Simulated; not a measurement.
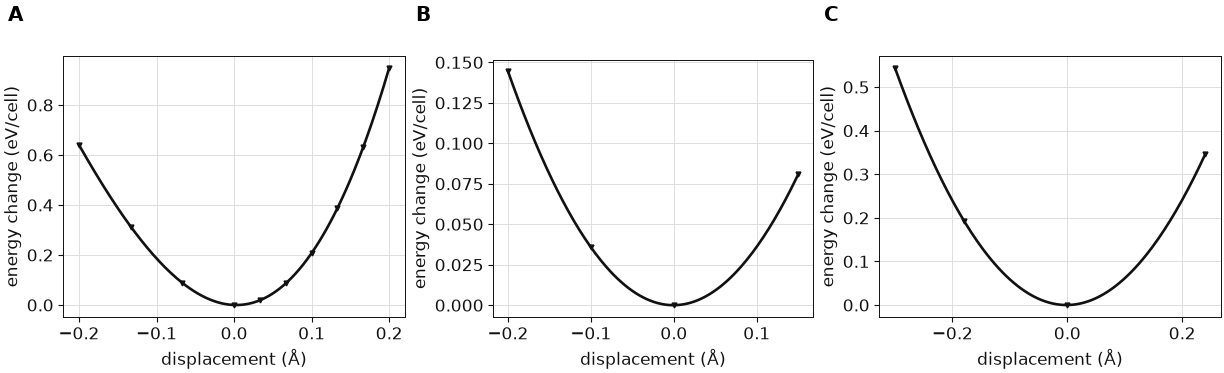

Each panel shows the energy change against displacement for one of these solids: C, P6_3/mmc (No. 194), 5.7 Å³/atom, direction [0.0, -0.94281, -0.33333], moved atom 5; Ge, Fd-3m (No. 227), 22.8 Å³/atom, direction [0.70711, 0.70711, 0.0], moved atom 1; InGaP₂, R3m (No. 160), 23.6 Å³/atom, direction [1.0, 0.0, 0.0], moved atom 2.

Method: one atom of a crystal moved along a line, all else fixed, by plane-wave density functional theory with PAW datasets, free energies less that of the undisturbed cell, pressure positive in compression; scalar-relativistic. Level: r2SCAN, no spin polarisation.

> Match the panels to the solids.

A is C (energy change from 0.0000 eV/cell to 0.9485 eV/cell); B is InGaP₂ (energy change from 0.0000 eV/cell to 0.1445 eV/cell); C is Ge (energy change from 0.0000 eV/cell to 0.5440 eV/cell).

For C, limits of the calculation: reference crystal is not relaxed.

For InGaP₂, limits of the calculation: reference crystal is not relaxed.

Run times: 18 of the runs behind this (r2SCAN single point; inputs of 4 to 8 atoms) took 2.9 s to 6.8 min of wall time each (median 35 s), on 1 to 2 threads of various Arm Neoverse and Intel Xeon processors. The hosts were shared with other jobs. The program was a development build.
